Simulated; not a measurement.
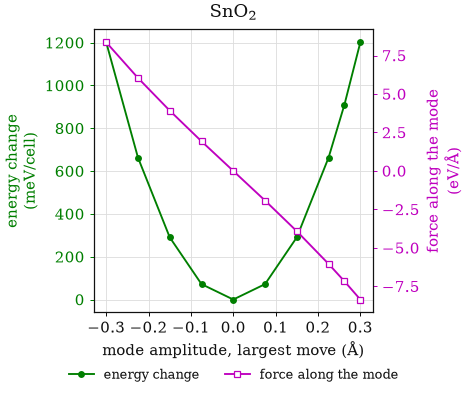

The figure shows the energy change and force along the mode against mode amplitude for SnO₂, space group P4_2/mnm (No. 136).

Structure:
```
CELL_PARAMETERS angstrom
4.75982 0.00000 0.00000
0.00000 4.76006 0.00000
0.00000 0.00000 3.20071
ATOMIC_POSITIONS crystal
Sn 0.50000 0.50000 0.50000
Sn 0.00000 0.00000 0.00000
O 0.30586 0.30596 0.00000
O 0.80586 0.19404 0.50000
O 0.19414 0.80596 0.50000
O 0.69414 0.69404 0.00000
```

Displacement pattern for amplitude 1 (x, y, z for each atom, in the order of the cell):
| atom | x | y | z |
| --- | --- | --- | --- |
| Sn1 | 0.00 | 0.00 | 0.00 |
| Sn2 | 0.00 | 0.00 | 0.00 |
| O3 | 0.00 | 0.00 | 1.00 |
| O4 | 0.00 | 0.00 | 0.00 |
| O5 | 0.00 | 0.00 | 0.00 |
| O6 | 0.00 | 0.00 | −1.00 |

Method: a normal mode of the cell frozen into a crystal at growing amplitude, by plane-wave density functional theory with PAW datasets, free energies less that of the undisturbed cell; scalar-relativistic. Level: r2SCAN, no spin polarisation.

wave cutoff 500 eV; k mesh 6×6×8; occupations Gaussian; smearing width 0.05 eV; k shift (0, 0, 0) (mesh steps); start relaxed.

The points at mode amplitude −0.225, −0.075, 0.15 and 0.3 follow from computed ones by symmetry.

### Is the starting structure at a minimum along this coordinate?

Yes: the energy rises on both sides of the starting structure, which is therefore a minimum along this path.

### How does the force along the mode vary with mode amplitude?

It falls from 8.4 eV/Å at mode amplitude −0.3000 Å to −8.4 eV/Å at 0.3000 Å, and changes sign near 0.000 Å.

Time and hardware: 6 of the runs behind this (r2SCAN single point; inputs of 6 atoms) took 7.8 to 25 s of wall time each (median 24 s), on 2 threads of AMD EPYC 7R43 (Zen 3) or Intel Xeon Platinum 8259CL (Skylake/Cascade Lake). Launch command: `dft run input.yaml --threads 2 --pin off --max-ram 5120MiB --backend cpu --events-out ev --progress --plain --runs-dir out`. The hosts were shared, and the program was a development build.
